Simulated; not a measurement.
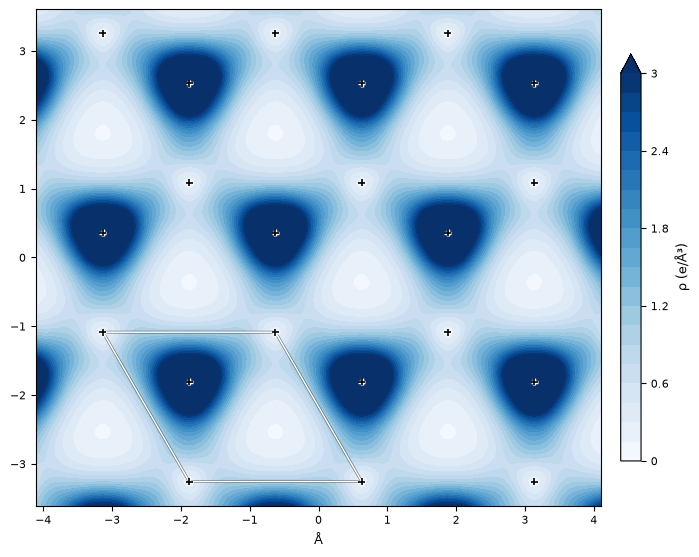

The valence charge density (pseudo) on a plane through atoms (crosses mark nuclei in the plane).

All numbers below come from an electronic-structure code, DFT PBE+D3(BJ), scalar-relativistic, plane waves, PAW.

Candidates:
A. BN, a = 2.51 Å, b = 2.51 Å, c = 6.61 Å, α = 90.00°, β = 90.00°, γ = 120.00°. Space group P6₃/mmc.
B. W$_{4}$SeS$_{7}$, a = 5.49 Å, b = 3.17 Å, c = 12.24 Å, α = 90.00°, β = 90.02°, γ = 90.00°. Space group Pm; a generated structure, not necessarily the stable one.
C. AgI, a = 6.03 Å, b = 6.03 Å, c = 6.03 Å, α = 90.00°, β = 90.00°, γ = 90.00°. Space group Fm-3m; a cell that goes back to a database of computed crystals (as listed there, or changed since), not necessarily the ambient phase.

Which system is this?

Candidate A: BN on the (001) plane of the conventional cell, which holds B and N. B–N (1.45 Å): ρ at the midpoint is about 1.8 e/Å³.

Timing: 3 timed runs behind this (inputs of 2 to 12 atoms) took 4.9 s to 9.1 min of wall time each, on 1 to 4 threads of various AMD EPYC and Intel Xeon processors. The hosts were shared with other jobs. The program was a development build.
